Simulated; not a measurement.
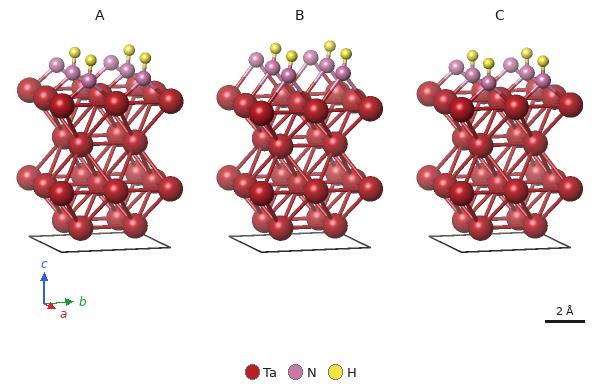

3 geometries from one constrained relaxation of a slab of composition Ta4HN (cut from the Fm-3m phase), in shuffled order. Style: ball-and-stick. Shown: the 2 × 2 repeat of the cell, outlined in the plane, without the vacuum, slightly off an axis.

Case: NH put at a bridge Ta-Ta site. The slab is the (1 0 0) face of Ta with NH on it. 2 atoms are held fixed.

Level of theory: DFT PBEsol, scalar-relativistic, plane waves, PAW. (plane-wave cutoff 420 eV; k-point mesh 10 × 10 × 1; occupations gaussian; smearing width 0.1 eV; no spin polarisation; dipole correction; atoms relaxed in a fixed cell; force threshold 0.03 eV/Å; at most 70 steps)

Q: Order the frames from highest to lowest energy.

A: B, A, C. They are steps 0, 2, 6, at +2.268 eV per cell of the calculation, +0.142 eV per cell of the calculation relative to the last. After 5 accepted moves (6 points after the start) the energy has fallen by 2.268 eV per cell of the calculation. Largest force component left free by the constraints: 5.4 eV/Å at the start, 0.017 eV/Å at the end. 1 step only repeated the SCF at the same geometry. The H atom moves most: 0.41 Å at 25° to the normal (−c side). Largest moves by element: H 0.41 Å, N 0.40 Å, Ta 0.20 Å. The cell doesn't change. Some distances before and after: N–Ta 2.422 → 1.987 Å, Ta–Ta 2.894 → 3.008 Å, Ta–Ta 3.040 → 3.070 Å, H–N 1.020 → 1.025 Å. Among the angles between lasting bonds that change: Ta–N–Ta 75.1° → 96.0°, Ta–N–H 152.7° → 132.2°. The run took 57 s on 2 threads of Intel(R) Xeon(R) 6975P-C (Granite Rapids), with other jobs on the host, peak memory 0.69 GiB.

Limits of the set-up: the periodic images lie only 3.0 Å apart, so the values are limited by the cell's size.
